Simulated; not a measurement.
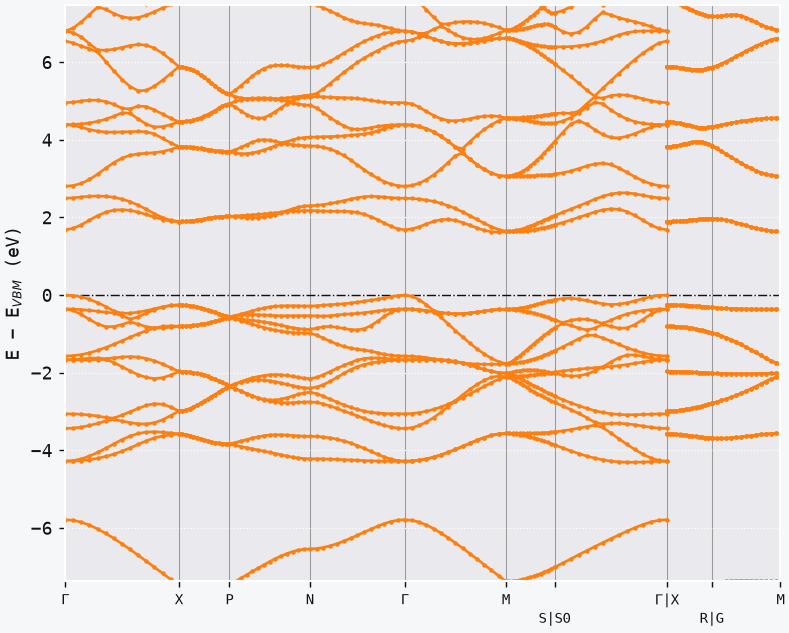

Band structure. Energies are counted from the top of the valence band.

**Which system does the plot belong to?**
A. GeSe₂, space group I-42d, 6 atoms in the cell; PBE
B. HfO₂, space group P4_2/nmc (No. 137), 6 atoms in the cell; r2SCAN
C. TlI, space group Pm-3m (No. 221), 2 atoms in the cell; PBE0

A. The material is gapped. The gap along this path is 1.62 eV and indirect, from the valence-band top at Γ to the conduction-band bottom between Γ and M; the smallest direct gap is 1.68 eV, at Γ. The top valence level at Γ is a single band, not degenerate (spin aside). The top valence band spans 0.6 eV and the lowest conduction band 0.6 eV. A body-centred tetragonal lattice: the path Γ–X–P–N–Γ–M–S|S0–Γ|X–R|G–M runs through the special points of its Brillouin zone.

Level of theory: DFT PBE, scalar-relativistic, plane waves, PAW, no spin polarisation, 6×6×6 k mesh, 420 eV cutoff, Gaussian smearing of 0.02 eV.

Wall time of the runs: r2SCAN single point (6 atoms), 37 s; PBE0 single point (2 atoms), 83 s; PBE single point (6 atoms), 2 min. They ran on 2 threads of Arm Neoverse V2. The times give a sense of scale, and aren't a controlled comparison. The hosts were shared with other jobs. The program was a development build.
